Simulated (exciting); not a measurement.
**HgS: 7 runs along one coordinate**

System: HgS (2 atoms in the cell).
Method: Kohn-Sham DFT of a periodic cell, PBE, all-electron LAPW+lo, shipped species files, no spin polarisation (exciting sodium).

The 7 runs differ only in the geometry, by an even scaling of the cell at fixed fractional positions. The structure derives from an entry of the Crystallography Open Database.

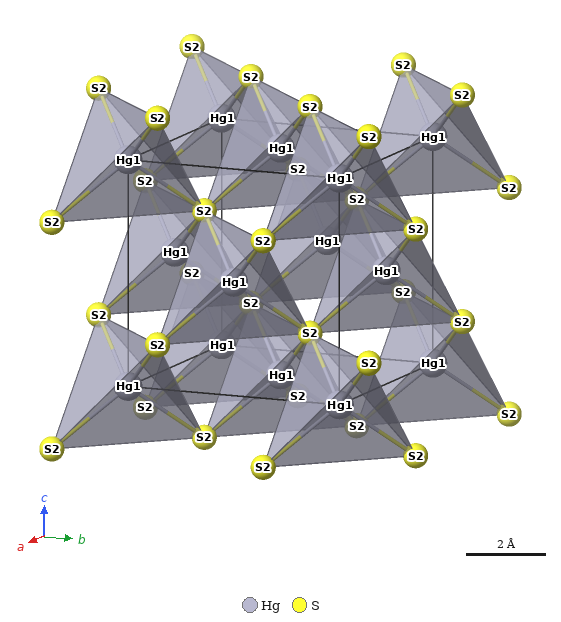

Figure 1. The structure of run 4 (polyhedral view of the cell 4 times as large as that of the calculation, set on its symmetry axes, seen slightly off an axis; polyhedra are completed across the faces of the cell; atoms are numbered from 1 in the order of the input).

**Input of run 4**
```
<input>
  <title>HgS</title>
  <structure speciespath="./" tshift="false">
    <crystal scale="1">
      <basevect>0.000000000000 5.529055181736 5.529055181736</basevect>
      <basevect>5.529055181736 0.000000000000 5.529055181736</basevect>
      <basevect>5.529055181736 5.529055181736 0.000000000000</basevect>
    </crystal>
    <species speciesfile="Hg.xml" rmt="2.3">
      <atom coord="0.000000000000 0.000000000000 0.000000000000"/>
    </species>
    <species speciesfile="S.xml" rmt="1.9">
      <atom coord="0.750000000000 0.750000000000 0.750000000000"/>
    </species>
  </structure>
  <groundstate do="fromscratch" ngridk="8 8 8" rgkmax="7.5" gmaxvr="14" lmaxapw="10" lmaxmat="10" lmaxvr="8" xctype="GGA_PBE" stype="Fermi Dirac" swidth="0.00183747" nempty="10" ValenceRelativity="iora*" epsengy="1e-06" epspot="1e-06" maxscl="80" tforce="true" outputlevel="normal"/>
  <properties>
    <chargedensityplot>
      <plot3d>
        <box grid="21 21 21">
          <origin coord="0 0 0"/>
          <point coord="1 0 0"/>
          <point coord="0 1 0"/>
          <point coord="0 0 1"/>
        </box>
      </plot3d>
    </chargedensityplot>
    <elfplot>
      <plot3d>
        <box grid="21 21 21">
          <origin coord="0 0 0"/>
          <point coord="1 0 0"/>
          <point coord="0 1 0"/>
          <point coord="0 0 1"/>
        </box>
      </plot3d>
    </elfplot>
    <exccplot>
      <plot3d>
        <box grid="21 21 21">
          <origin coord="0 0 0"/>
          <point coord="1 0 0"/>
          <point coord="0 1 0"/>
          <point coord="0 0 1"/>
        </box>
      </plot3d>
    </exccplot>
  </properties>
</input>
```

Command:
```bash
OMP_NUM_THREADS=1 exciting_smp
```

Run 6 has the same physical settings and fractional positions; its lattice vectors (Å) are:
```
   0.000000    2.964352    2.964352
   2.964352    0.000000    2.964352
   2.964352    2.964352    0.000000
```

**Results, with one run withheld**

| run | volume per atom (Å³) | free energy per atom, from the lowest run given (meV) |
| --- | --- | --- |
| 1 | 23.544 | 84.63 |
| 2 | 24.045 | 58.95 |
| 3 | 24.546 | 38.50 |
| 4 | 25.047 | 22.90 |
| 5 | 25.548 | 11.27 |
| 6 | 26.049 | ? |
| 7 | 26.550 | 0.00 |

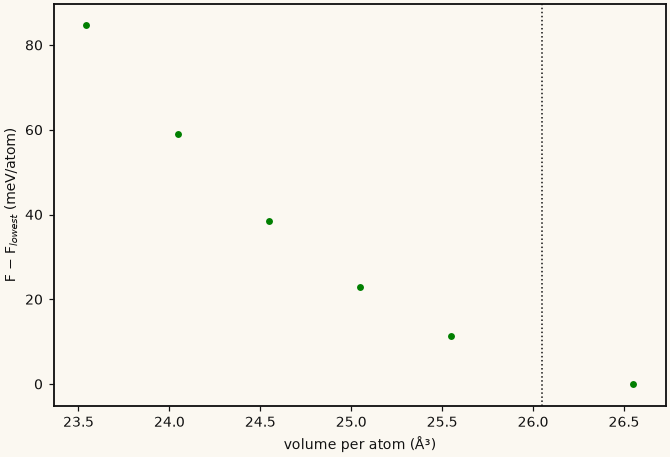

Figure 2. Free energy per atom of the runs given; the dotted line marks run 6.

What should run 6 give?

A cubic polynomial in V^(−2/3) (the Birch–Murnaghan form), fitted to the 6 runs given, misses them by at most 0.12 meV per atom. With x = V^(−2/3) − 0.11744 Å⁻², it reads F = 28.525 + 9674.6 x + 7.9307e+05 x² − 1.0621e+06 x³ (meV per atom). At run 6 it gives 3.87 meV per atom, and the run itself gives 4.10. The fit has no minimum inside this range.

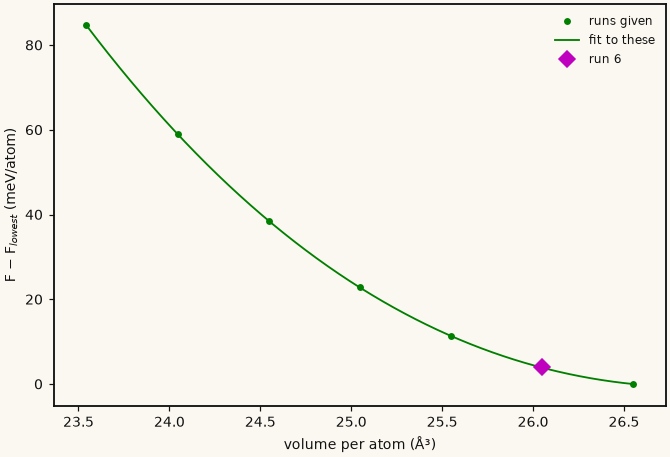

Figure 3. The fit and the withheld run.

**Some lines of the output (run 6)**
```
[...]
 Total energy                               :    -20061.04356610
 DOS at Fermi energy (states/Ha/cell)       :         1.79228764
 Absolute change in total energy   (target) :  0.216941E-04  ( 0.100000E-05)
 Total energy                               :    -20061.04356930
 DOS at Fermi energy (states/Ha/cell)       :         1.79228661
 Absolute change in total energy   (target) :  0.319911E-05  ( 0.100000E-05)
 Total energy                               :    -20061.04356903
 DOS at Fermi energy (states/Ha/cell)       :         1.79228690
 Absolute change in total energy   (target) :  0.263935E-06  ( 0.100000E-05)
 Total energy                               :    -20061.04356907
 DOS at Fermi energy (states/Ha/cell)       :         1.79228687
 Absolute change in total energy   (target) :  0.328728E-07  ( 0.100000E-05)
 Total energy                               :    -20061.04356906
 DOS at Fermi energy (states/Ha/cell)       :         1.79228688
```

Notes: Spin–orbit coupling is left out, which matters for Hg.

Wall times with 2 atoms in the input: PBE equation of state (6 runs), 59 to 69 s each; PBE single point, 77 s. They ran on one thread of Intel Xeon 6975P-C (Granite Rapids). The times give a sense of scale, and aren't a controlled comparison. The hosts were shared with other jobs.
